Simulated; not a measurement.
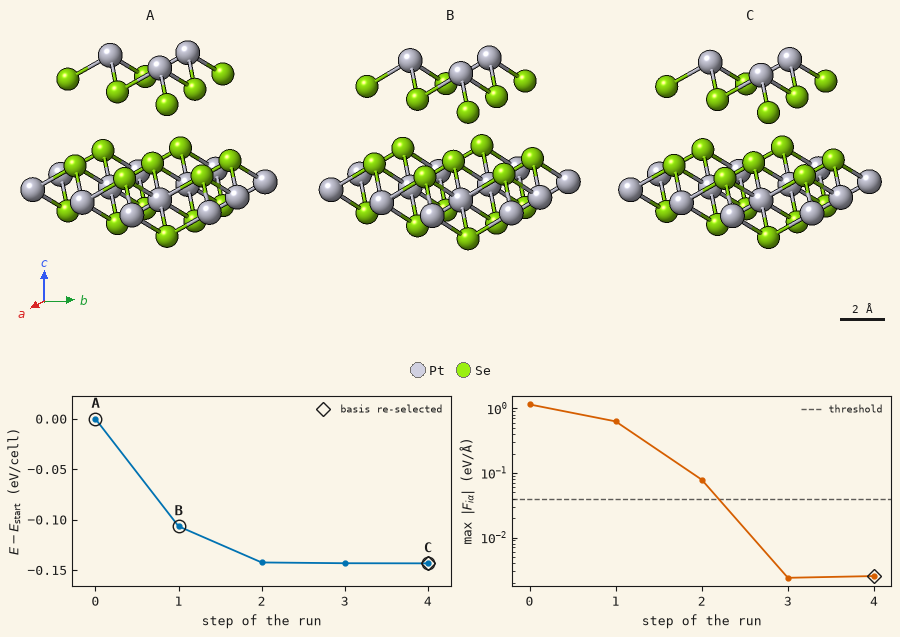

Frames of a relaxation of crystalline PtSe₂ (built on the PtSe2-type type), marked on the history of the run. A ball-and-stick model of the atoms within 5.8 Å of the atom that moves most (axes of the cell of the calculation), seen slightly off an axis.

Case: volume 23.487 Å^3/atom.

Level of theory: DFT r2SCAN, scalar-relativistic, plane waves, PAW.

The input:
```yaml
crystal:
  lattice:
    - [3.6191153802, 0.0, 0.0]
    - [-1.8095576901, 3.1342458585, 0.0]
    - [0.0, 0.0, 6.2118398171]
  atoms:
    - { symbol: Pt, position: [0.0, 0.0, 0.0] }
    - { symbol: Se, position: [0.3333333333, 0.6666666667, 0.2065543293] }
    - { symbol: Se, position: [0.6666666667, 0.3333333333, 0.7934456707] }
basis:
  ecutwfc: 500
  ecutrho_ratio: 4
kpoints:
  mp_grid: { grid: [8, 8, 4] }
hamiltonian:
  xc: r2scan
scf:
  occupations: { method: gaussian, width: 0.05 }
output:
  forces: true
  stress: true
  eigenvalues: true
relax:
  f_tol: 0.04
  max_steps: 40
  cell: { stress_tol: 0.4, fix: [volume] }
```

Launched with:
```bash
dft run input.yaml --threads 4 --pin off --max-ram 7168MiB --backend cpu --events-out ev --progress --plain --runs-dir out
```

### Describe the path.

The largest moves relative to the cell, 0.096 Å, are those of Se2 and Se3. Se2 goes along +c. Pt stays in place. The drawn cell changes at constant volume: a = b 3.619 → 3.717 Å (+2.7 %), c 6.212 → 5.889 Å (−5.2 %). Some distances before and after: Pt1–Se2 2.452 → 2.515 Å. The space group stays P-3m1 (No. 164). After 3 accepted moves (4 points after the start) the energy has fallen by 0.143 eV per cell of the calculation. Largest force component: 1.2 eV/Å at the start, 0.0025 eV/Å at the end. Pressure: 8.67 GPa at the start and −0.12 GPa at the end. The SCF was repeated once at an unchanged geometry on a basis and grid sized afresh for the cell, which shifted the energy by 0.1 meV per cell of the calculation at most. Energy changes below include the shifts from bases selected anew. From step 0 to 1: Se atoms move most (0.15 Å), energy −0.107 eV per cell of the calculation. From step 1 to 4: Se atoms move most (0.05 Å), energy −36.7 meV per cell of the calculation.

Limits of the set-up: without a dispersion correction the spacing of layers or molecules that only dispersion holds together is unreliable.

Run time: the r2SCAN fixed-volume relaxation behind this (3 atoms in its input) took 13 s of wall time on 4 threads of Arm Neoverse V1, with a peak memory of 0.61 GiB. The host was shared with other jobs. The program was a development build.
